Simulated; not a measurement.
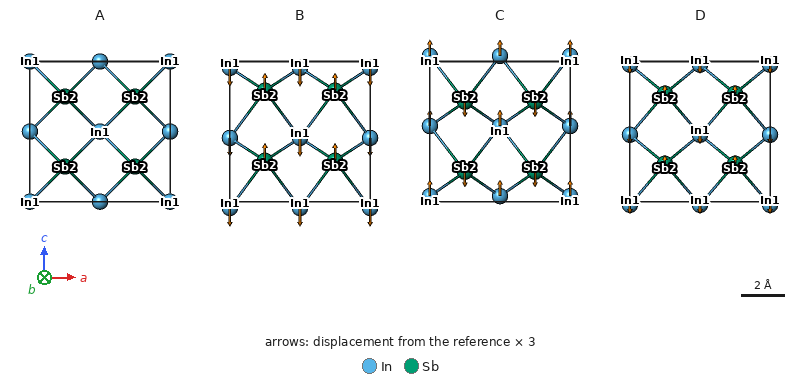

Energy scan for a crystal of InSb (F-43m), in which a normal mode at the zone centre (one arbitrary combination within a set of 3 degenerate modes) is frozen in with the cell fixed, the amplitude being the largest displacement of an atom. The picture is a ball-and-stick view of the conventional cell (4 times the calculation's cell), seen along the b axis. Orange arrows: displacements from the reference. Lengths and directions refer to the drawn axes.

Method: DFT PBE, scalar-relativistic, plane waves, PAW. Settings: plane-wave cutoff 420 eV; k-point mesh 16 × 16 × 16; occupations gaussian; smearing width 0.15 eV; no spin polarisation. Energies (free energies at the smearing named) are counted from the relaxed crystal.

Rank the frames from lowest to highest energy.

Lowest first: A (the amplitude 0.00 Å, 0 meV/cell), D (the amplitude −0.15 Å, 244 meV/cell), C (the amplitude 0.2625 Å, 707 meV/cell), B (the amplitude −0.30 Å, 901 meV/cell). Over the whole scan: the harmonic wavenumber of the mode is 165 cm⁻¹, a stable vibration. Of the computed points the lowest is at the amplitude 0.00 Å, 0 meV/cell. The well is symmetric. At the highest point the shortest interatomic distance is 2.58 Å, against 2.87 Å in the reference.

Wall times, where recorded: PBE single point (9 runs, 2 atoms), 10 to 37 s each; PBE phonon run, 74 s. They ran on 2 threads of Arm Neoverse V2. Launch command: `dft run input.yaml --threads 2 --pin off --max-ram 5120MiB --backend cpu --events-out ev --progress --plain --runs-dir out`. The times give a sense of scale, and aren't a controlled comparison. The hosts were shared with other jobs. The program was a development build.
